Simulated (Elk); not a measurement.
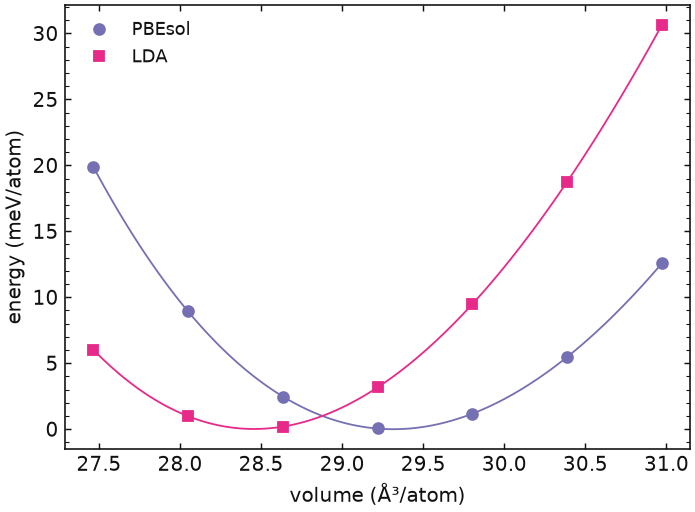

The plot gives the computed energy against volume, with one curve for each functional, for InTe (space group Fm-3m).

How it was computed, with Elk 11.2.3 (patched build): all-electron LAPW DFT, no spin polarisation; energies at scaled volumes of the given cell, shape and fractions fixed, counted from the fit's minimum, third-order Birch-Murnaghan fit. All runs: no spin polarisation.

```
       setting             value
        k mesh             8×8×8
   occupations       Fermi–Dirac
smearing width           0.05 eV
    potentials  APW+lo converged
```

The numbers behind the figure:

PBEsol:
```tsv
volume (Å³/atom)	energy (meV/atom)
27.46	19.88
28.05	8.92
28.63	2.47
29.22	0.07
29.80	1.16
30.39	5.47
30.97	12.57
```

LDA:
```tsv
volume (Å³/atom)	energy (meV/atom)
27.46	6.02
28.05	0.97
28.63	0.17
29.22	3.18
29.80	9.46
30.39	18.75
30.97	30.65
```

Wall times with 2 atoms in the input: PBEsol equation of state, 4.3 min on 2 threads of Arm Neoverse V2; LDA equation of state, 5.2 min on 2 threads of Arm Neoverse V1. Launch command: `OMP_NUM_THREADS=2 elk`. This isn't a like-for-like benchmark. The hosts were shared with other jobs.
